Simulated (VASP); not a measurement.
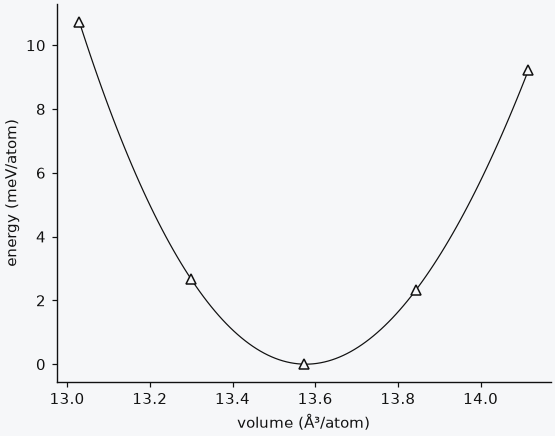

Plotted: energy against volume.

How it was computed, with VASP 6.6.1: plane-wave DFT, no spin polarisation; energies at scaled volumes of the given cell, shape and fractions fixed, counted from the fit's minimum, third-order Birch-Murnaghan fit. Level: HSE06.

### For which of these solids was it computed?
A. MgTe, Fm-3m (No. 225)
B. BeSe, F-43m (No. 216)
C. BAs, F-43m (No. 216)

C, BAs: energy from −0.01 meV/atom to 10.74 meV/atom, V0 13.58 Å³/atom, B0 147 GPa. The others give: MgTe, energy from 0.00 meV/atom to 7.18 meV/atom, V0 25.95 Å³/atom, B0 51.3 GPa; BeSe, energy from 0.00 meV/atom to 7.37 meV/atom, V0 17.02 Å³/atom, B0 81.2 GPa.

Run times: 18 timed runs behind this (HSE06 equation of state; inputs of 2 atoms) needed 38 s to 4.7 min of wall time each (median 54 s), on 4 MPI ranks of various Intel Xeon processors. The hosts were shared, so the times are rough.
